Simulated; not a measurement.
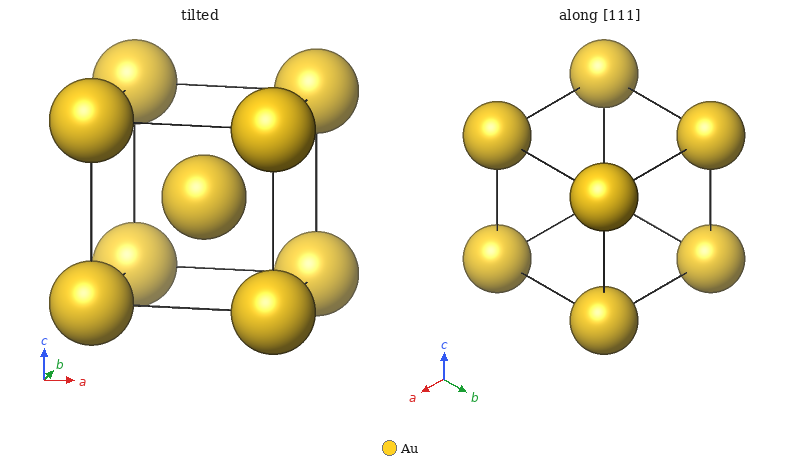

Drawn in the spheres-only manner and seen slightly off an axis and along [111]. The box is the conventional unit cell; atoms on or close to its faces, edges and corners are drawn wherever they repeat.

What can be read from this drawing?

The element is gold. The space group is Im-3m (No. 229); the lattice is body-centred cubic. This arrangement goes by the name body-centred cubic (W type). The cell holds two atoms. Around each Au lie eight Au in a cubic arrangement.

Its origin is a structure listed in the Materials Project. Earlier steps of the study may have refined or changed the cell and positions. It went into a calculation with the program.

At this level of theory the cell isn't at rest (stretched, at -5 GPa), so its distances can differ from those at equilibrium, the more so the softer the solid.

Timing: a run of the r2SCAN single point behind this took 25 s (wall time) on one thread of Intel Xeon at 2.5 GHz (Skylake/Cascade Lake), with a peak memory of 0.44 GiB. The host was shared, so the time is rough. The program was a development build.
